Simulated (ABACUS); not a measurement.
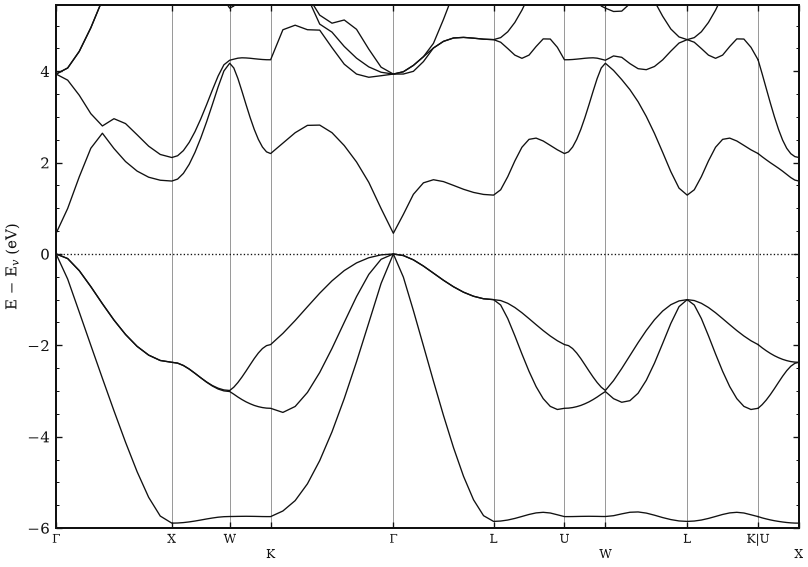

Band structure. Energies are counted from the top of the valence band.

Which Bravais lattice do the labels of the path belong to?

Answer. A face-centred cubic lattice: the path Γ–X–W–K–Γ–L–U–W–L–K|U–X runs through the special points of its Brillouin zone.

System: zincblende InP, space group F-43m (No. 216), 2 atoms in the primitive cell; cubic a = 5.861 Å.

Level of theory: LDA, GBRV ultrasoft 1.5 LDA, no spin polarisation, no spin-orbit coupling, 544 eV cutoff, Fermi-Dirac smearing of 0.05 eV; code ABACUS 3.10.1.

Is there a gap? Give its size, its kind and where the band edges lie.

Answer. The material is gapped. The gap along this path is 0.45 eV and direct: both edges lie at Γ.

How much do the top valence band and the lowest conduction band disperse along the path?

Answer. The top valence band spans 3.0 eV and the lowest conduction band 3.7 eV.

What are the direct gaps at K, X and U?

Answer. The direct gaps are 4.18 eV at K, 3.97 eV at X and 4.18 eV at U.

The density is read from an earlier self-consistent run, whose mesh may be coarse. Spin-orbit coupling is left out, which matters for In. LDA, GGA and most meta-GGA functionals understate gaps.

Cost: the ABACUS run behind this (2 atoms in its input, one SCF iteration) took 4.8 s of wall time on 4 MPI ranks of Intel Xeon 6975P-C (Granite Rapids). The command was `OMP_NUM_THREADS=1 mpirun -np 4 abacus > log`. The host was shared, so the time is rough.
